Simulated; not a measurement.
Consider Bi.

Input file:

```
crystal:
  lattice:
    - [4.6271467306, 0.0, 0.0]
    - [0.0, 4.4960092178, 0.0]
    - [-0.3436514168, 0.0, 6.4682424009]
  atoms:
    - { symbol: Bi, position: [0.25137492, 0.25, 0.74873338] }
    - { symbol: Bi, position: [0.74862508, 0.75, 0.25126662] }
    - { symbol: Bi, position: [0.24988769, 0.25, 0.24888033] }
    - { symbol: Bi, position: [0.75011231, 0.75, 0.75111967] }
hamiltonian:
  xc: r2scan
  pseudopotentials: { kind: paw }
kpoints:
  mp_grid: { grid: [6, 6, 4] }
scf:
  occupations: { method: fermi_dirac, width: 0.05 }
output:
  forces: true
  stress: true
  eigenvalues: true
  write_density: true
  write_potential: true
  elf: true
  volumetric_format: npy
```

Launched as:

```sh
dft run input.yaml --threads 2 --pin off --max-ram 5632MiB --backend cpu --events-out ev --progress --plain --runs-dir out
```

Space group P2₁/m; a structure from a database of computed crystals, not necessarily the ambient phase.

All numbers below come from Kohn-Sham DFT of a periodic cell, r2SCAN, built-in PAW.

Question: What will maps of the valence pseudo-density and electron localisation function show?

Answer: Bi–Bi (3.22 Å): the density is about 0.22 e/Å³ at the midpoint; the ELF is about 0.45 at the midpoint.

Question: Does the calculation make it a metal, or give it a gap?

Answer: It has no gap at the Fermi level in this calculation.

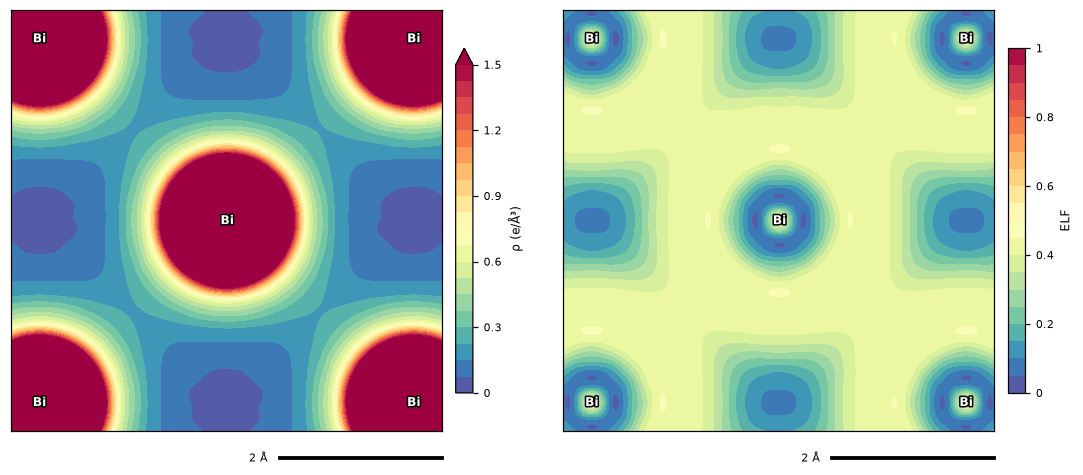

Computed valence pseudo-density and electron localisation function on the (001) plane of the calculation cell, in this order. 

Cost: the r2SCAN single point behind this (4 atoms in its input) needed 31 s of wall time on 2 threads of Arm Neoverse V1, with a peak memory of 0.78 GiB. The host was shared, and the program was a development build.
